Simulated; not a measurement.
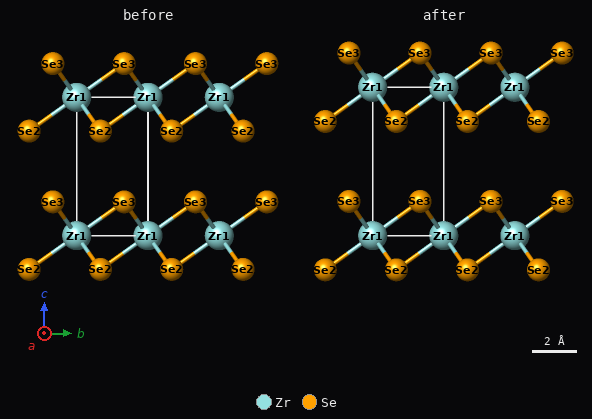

The structure of a crystal of ZrSe2 (set up in P-3m1) before (left) and after (right) a relaxation, at one scale.

The picture is a ball-and-stick view of the cell of the calculation, repeated 1 × 2 × 1 with one cell outlined, seen along the a axis.

Computed with DFT PBE, scalar-relativistic, plane waves, PAW.

Input file:
```yaml
crystal:
  lattice:
    - [3.81115246, 0.0, 0.0]
    - [-1.90557623, 3.30055499, 0.0]
    - [0.0, 0.0, 6.39990711]
  atoms:
    - { symbol: Zr, position: [0.0, 0.0, 0.0] }
    - { symbol: Se, position: [0.66666669, 0.33333334, 0.75588238] }
    - { symbol: Se, position: [0.33333334, 0.66666669, 0.24411759] }
basis:
  ecutwfc: 420
kpoints:
  mp_grid: { grid: [12, 12, 6] }
hamiltonian:
  xc: pbe
scf:
  occupations: { method: gaussian, width: 0.02 }
output:
  forces: true
  stress: true
  eigenvalues: true
relax:
  adjacent_minimum: "off"
  f_tol: 0.01
  max_steps: 80
  cell: { stress_tol: 0.05 }
```

Launched with:
```bash
dft run input.yaml --threads 1 --pin off --max-ram 2048MiB --backend cpu --events-out ev --progress --plain --runs-dir out
```

Question: What changed between the two?

Answer: The largest moves relative to the cell, 0.093 Å, are those of Se2 and Se3. Se2 goes along +c. Zr stays in place. Cell: a = b 3.811 → 3.798 Å (−0.3 %), c 6.400 → 6.866 Å (+7.3 %). Volume +6.6 %. Near-neighbour distances that change, for instance: Zr1–Se2 2.699 → 2.705 Å. The space group stays P-3m1 (No. 164). The energy falls by 3.6 meV per atom in 6 accepted moves (8 points after the start). Largest force component: 0.12 eV/Å at the start, 0.00082 eV/Å at the end. Pressure: 0.52 GPa at the start and 0.01 GPa at the end. The line search rejected the trial step at point 1 of the run, counted from 0. At 1 point the geometry stayed and the basis and grid were re-selected for the new cell (energy shift of 0.2 meV per atom at most each time). The run took 2.4 min on 1 thread of Arm Neoverse V1 (shared host), peak memory 0.48 GiB.
